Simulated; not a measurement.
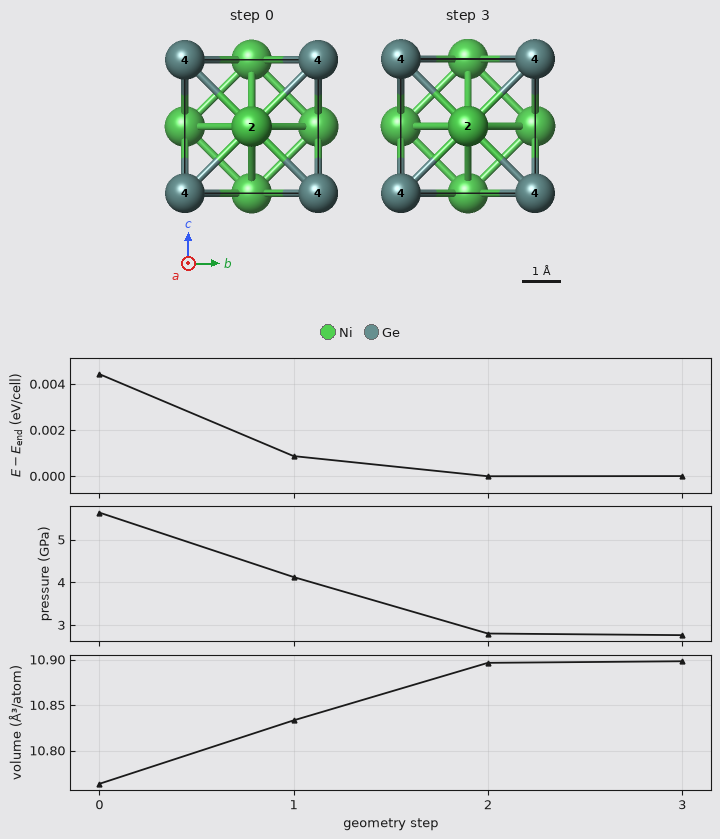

First and last geometry of a relaxation of crystalline Ni₃Ge (set up in P4/mmm), with the history of the run. A ball-and-stick model of the cell of the calculation, seen along the a axis.

Case: uniaxial strain along a of -4.5 %; b, c and atoms relaxed.

Computed with an electronic-structure code, DFT r2SCAN, scalar-relativistic, plane waves, PAW.

Input file:
```yaml
crystal:
  lattice:
    - [3.3736491333, 0.0, 0.0]
    - [0.0, 3.5723588336, 0.0]
    - [0.0, 0.0, 3.5723588336]
  atoms:
    - { symbol: Ni, position: [0.5, 0.0, 0.5] }
    - { symbol: Ni, position: [0.0, 0.5, 0.5] }
    - { symbol: Ni, position: [0.5, 0.5, 0.0] }
    - { symbol: Ge, position: [0.0, 0.0, 0.0] }
basis:
  ecutwfc: 500
kpoints:
  mp_grid: { grid: [14, 14, 14] }
hamiltonian:
  xc: r2scan
scf:
  occupations: { method: gaussian, width: 0.1 }
output:
  forces: true
  stress: true
  eigenvalues: true
relax:
  adjacent_minimum: "off"
  f_tol: 0.008
  max_steps: 40
  cell: { stress_tol: 0.015, fix: [a, angles] }
```

Run as
```bash
dft run input.yaml --threads 1 --pin off --max-ram 2560MiB --backend cpu --events-out ev --progress --plain --runs-dir out
```

> What do the curves and the structures tell?

The run was cut off at its time limit before it had confirmed the relaxation, so the last structure need not be the relaxed one. The energy falls by 4.4 meV per cell of the calculation in 3 geometry steps. All forces vanish by symmetry, so only the cell relaxes. The pressure goes from 5.63 to 2.76 GPa. No atom moves by more than 0.005 Å relative to the cell. The volume changes by +1.3 %, with a unchanged at 3.374 Å, b = c 3.572 → 3.595 Å (+0.6 %). Among the contacts that change: Ni1–Ni3 2.526 → 2.542 Å, Ni2–Ge4 2.526 → 2.542 Å, Ni1–Ge4 2.457 → 2.465 Å, Ni1–Ni2 2.457 → 2.465 Å. The space group stays P4/mmm (No. 123). The run took 4.9 min on 1 thread of Arm Neoverse V2, on a shared host, peak memory 0.78 GiB.

```csv
step,"E − E(0), meV/atom","pressure, GPa","volume, Å³/atom"
0,0.00,5.63,10.763
1,-0.89,4.12,10.833
2,-1.11,2.80,10.896
3,-1.11,2.76,10.898
```
